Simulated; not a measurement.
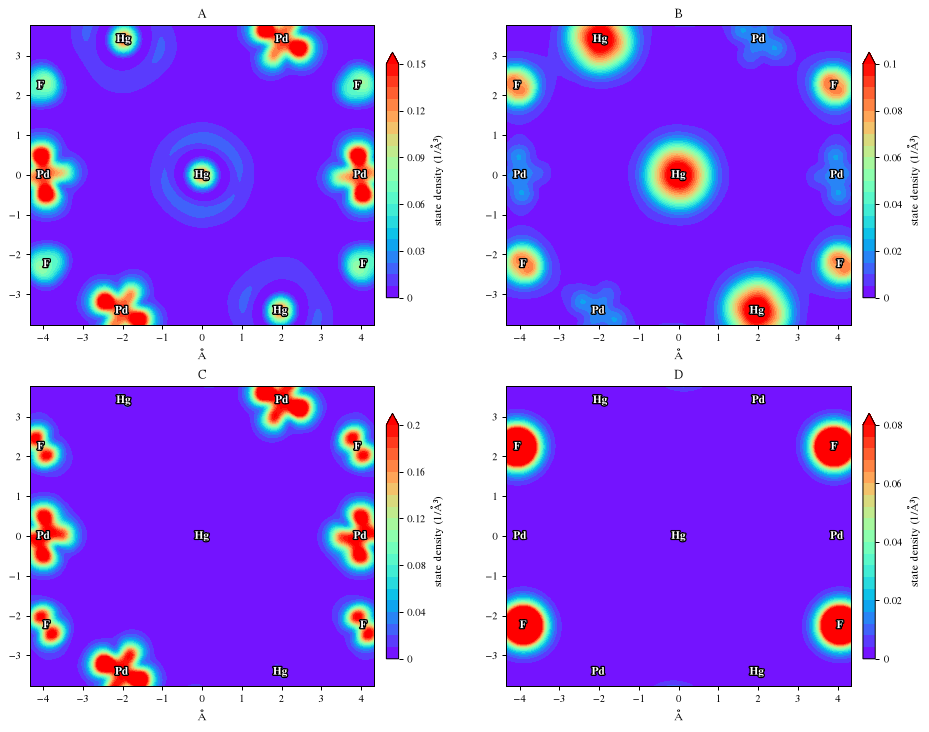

HgPdF4: densities of the states in four energy windows, on the (111) plane of the conventional cell.

Space group P2_1/c; the calculation finds a residual pressure of about −5 GPa at this fixed cell; spin-polarised. Net moment 4.0 μB in the 12-atom cell of the calculation; other magnetic orders weren't tried. Spin-orbit coupling, left out here, splits and shifts the levels of such heavy elements, by tenths of an eV up to several eV. The cell comes from a database of computed structures, not from a measurement.

The calculation used DFT r2SCAN, scalar-relativistic, plane waves, PAW.

Core electrons are frozen (PAW), so the fields are smoothed inside the atomic spheres.

Q: Match the panels to the energy ranges (zero at the valence-band maximum): −23.7 to −22.8 eV, −6.6 to −4.4 eV, −0.6 to 0.0 eV and +0.9 to +4.2 eV.

A: Panel A: +0.9 to +4.2 eV, a separate group of bands, mainly Pd 4d (40 %), Hg 6s (35 %) and F 2p (20 %).
Panel B: −6.6 to −4.4 eV, the lower third of the upper valence band, mainly Hg 5d (45 %) and F 2p (45 %).
Panel C: −0.6 to 0.0 eV, the top of the valence band, mainly Pd 4d (50 %) and F 2p (45 %).
Panel D: −23.7 to −22.8 eV, a separate group of bands (semicore or deep states), mainly F 2s (over 95 %).
The characters are Löwdin shares on a minimal set of atomic orbitals.

Cost of the run: 2.6 min on 4 threads of Arm Neoverse N1, with other jobs on the host, peak memory 2.3 GiB.
